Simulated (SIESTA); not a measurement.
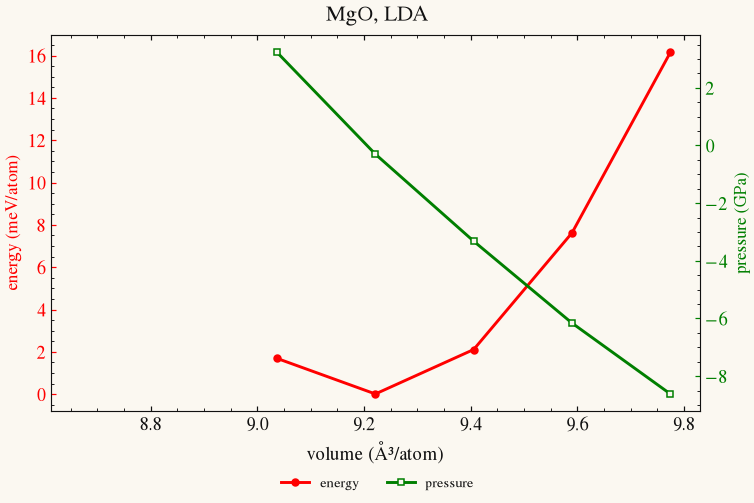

The figure shows the energy and pressure against volume for MgO, space group Fm-3m (No. 225).

Cell as given: a = 2.966 Å, b = 2.966 Å, c = 2.966 Å, α = 60.00°, β = 60.00°, γ = 60.00°; 2 atoms.

Method: DFT in numerical atomic orbitals with pseudopotentials, no spin polarisation; energies at scaled volumes of the given cell, shape and fractions fixed, counted from the fit's minimum, third-order Birch-Murnaghan fit (SIESTA 5.4.2). Level: LDA.

```csv
setting,value
k mesh,11×11×11
occupations,Fermi–Dirac
smearing width,0.05 eV
potentials,"PseudoDojo 0.4 standard, converted to PSML, two zetas on semicore shells"
program settings,"basis DZP, mesh cutoff 800 Ry"
```

The points at volume 8.6681 Å³/atom and 8.8525 Å³/atom are left out of the plot. What values does the calculation give there?

| volume (Å³/atom) | energy (meV/atom) | pressure (GPa) |
| --- | --- | --- |
| 8.6681 | 18.06 | 11.38 |
| 8.8525 | 7.50 | 7.00 |

Limits of the calculation: mulliken charges mean little with such far-reaching orbitals.

Run time: a run of the LDA equation of state behind this (2 atoms in its input) needed 3.3 min (wall time) on one thread of Arm Neoverse V2. The host was shared, so the time is rough.
